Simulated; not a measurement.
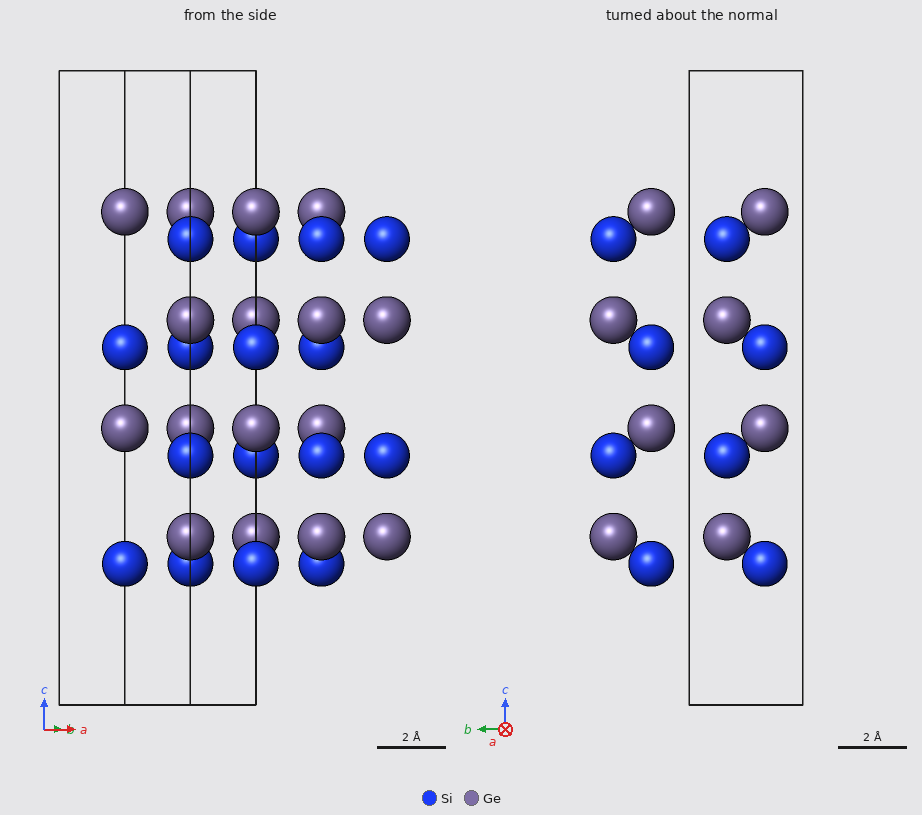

A spheres-only picture of a periodic slab, seen from the side and turned about the normal. The surface normal points up in side views; the box is the simulation cell. 2×2 cells are drawn in the plane, with atoms at the edges repeated.

The cell holds 4 Si, 4 Ge.

Q: How is each face terminated?

A: The top face ends in Ge, the bottom face in Si. The faces differ, so the slab can carry a dipole.

Q: Read the thickness off the scale bar.

A: About 10 Å from the lowest to the highest atom, with about 8 Å of vacuum to the next image.

Q: Name the atomic layers in order from the top face down.

A: Eight planes: Ge / Si / Ge / Si / Ge / Si / Ge / Si.

It derives from a structure listed in the Materials Project. The crystal was then opened or pressed together across a cut. The program was used for an electronic-structure calculation on it.

At this level of theory the run's own cell isn't at rest (forces up to 0.7 eV/Å), so its distances can differ from those at equilibrium, the more so the softer the solid.

Run time: the r2SCAN single point behind this (8 atoms in its input) needed 57 s of wall time on 2 threads of Intel Xeon at 2.5 GHz (Skylake/Cascade Lake), with a peak memory of 1 GiB. The host was shared with other jobs. The program was a development build.
